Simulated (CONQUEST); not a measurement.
**ZnSe: 7 runs along one coordinate**

System: ZnSe (4 atoms in the cell).
Method: Kohn-Sham DFT of a periodic cell, PBEsol, PseudoDojo NC PBEsol, no spin polarisation (CONQUEST 1.3).

The 7 runs differ only in the geometry, by an even scaling of the cell at fixed fractional positions. The structure derives from an entry of the Crystallography Open Database.

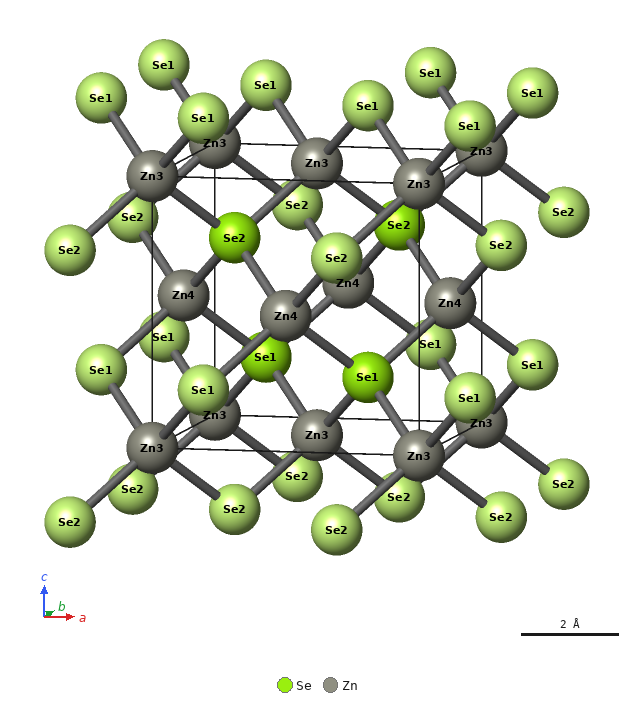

Figure 1. The structure of run 4 (ball-and-stick view of the cell 2 times as large as that of the calculation, set on its symmetry axes, seen slightly off an axis; neighbours outside the cell are drawn fainter; atoms are numbered from 1 in the order of the input).

### Input of run 4
```
IO.Title ZnSe
IO.Coordinates coords.dat
IO.FractionalAtomicCoords T
IO.Iprint 2
IO.Iprint_init 1
General.NumberOfSpecies 2
General.PseudopotentialType hamann
AtomMove.TypeOfRun static
AtomMove.FullStress T
Grid.PointsAlongX 40
Grid.PointsAlongY 40
Grid.PointsAlongZ 60
DM.SolutionMethod diagon
Diag.MPMesh T
Diag.GammaCentred T
Diag.MPMeshX 7
Diag.MPMeshY 7
Diag.MPMeshZ 5
Diag.kT 0.00183747
minE.SCTolerance 1e-6
SC.MaxIters 100
IO.AtomChargeOutput T
%block ChemicalSpeciesLabel
1 78.960 Se
2 65.390 Zn
%endblock
```

Command:
```bash
OMP_NUM_THREADS=1 Conquest
```

Lattice vectors (Å) and fractional positions of run 4:
```
   4.007598    0.000000    0.000000
   0.000000    4.007598    0.000000
   0.000000    0.000000    5.667600
Se  0.000000  0.500000  0.250000
Se  0.500000  0.000000  0.750000
Zn  0.000000  0.000000  0.000000
Zn  0.500000  0.500000  0.500000
```

Run 2 has the same physical settings and fractional positions; its lattice vectors (Å) are:
```
   3.953435    0.000000    0.000000
   0.000000    3.953435    0.000000
   0.000000    0.000000    5.591001
```

### Results, with one run withheld

```tsv
run	volume per atom (Å³)	free energy per atom, from the lowest run given (meV)	pressure (GPa)	gap on the mesh (eV)
1	21.391	27.62	5.61	1.71
2	21.846	?	?	?
3	22.301	5.58	2.32	1.49
4	22.757	0.94	0.97	1.39
5	23.212	0.00	−0.29	1.30
6	23.667	2.40	−1.37	1.21
7	24.122	7.76	−2.48	1.13
```

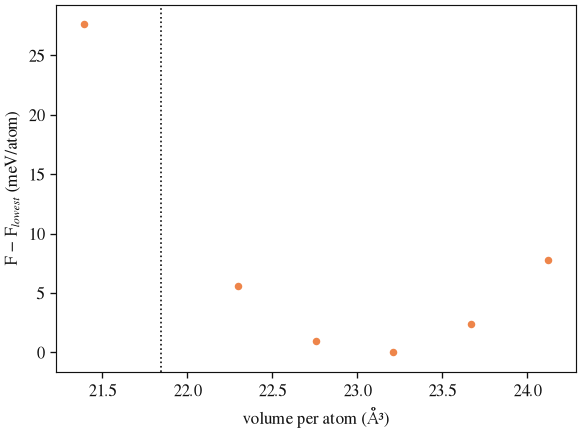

Figure 2. Free energy per atom of the runs given; the dotted line marks run 2.

Fit the runs given and predict run 2.

A cubic polynomial in V^(−2/3) (the Birch–Murnaghan form), fitted to the 6 runs given, misses them by at most 0.01 meV per atom. With x = V^(−2/3) − 0.12408 Å⁻², it reads F = 0.34208 + 1054.2 x + 6.5122e+05 x² + 9.9527e+05 x³ (meV per atom). At run 2 it gives 14.31 meV per atom, and the run itself gives 14.25. The slope of the fit gives a pressure −dF/dV of 3.85 GPa there, and the run prints 3.79 GPa. The two needn't agree exactly: the fit is approximate, and the printed stress carries an error of its own. The fit has its minimum at 23.106 Å³ per atom, where V d²F/dV² gives 60.8 GPa: the bulk modulus at this level, since symmetry fixes the shape and the positions. The gap on the mesh goes, without turning, from 1.71 eV in run 1 to 1.13 eV in run 7; run 2 has 1.60 eV. These are gaps of this functional on this mesh, which can miss the band edges; they aren't the measured gap.

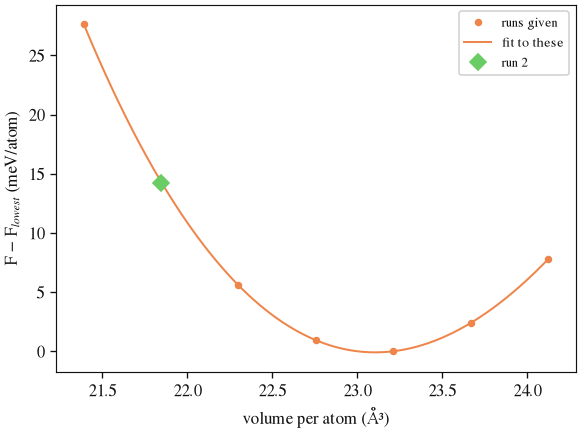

Figure 3. The fit and the withheld run.

### Some lines of the output (run 2)
```
[...]
      Using Fermi-Dirac smearing
          DFT Total Energy                 :      -660.058312759534715 Ha
          DFT Total Energy                 :      -660.089860362952777 Ha
          DFT Total Energy                 :      -660.090449669807754 Ha
          DFT Total Energy                 :      -660.090465125950914 Ha
          DFT Total Energy                 :      -660.090465385422476 Ha
          DFT Total Energy                 :      -660.090465400030553 Ha
      |* DFT total energy        =      -660.090465400030553 Ha
    force: Average pressure:      3.79176421 GPa
```

Notes: With a small basis of atomic orbitals these values can differ much from converged plane-wave results.

Cost: 7 timed runs behind this (PBEsol equation of state) needed 44 to 57 s of wall time each (median 54 s), on one thread of AMD EPYC 7R43 (Zen 3). The hosts were shared with other jobs, which can slow a run.
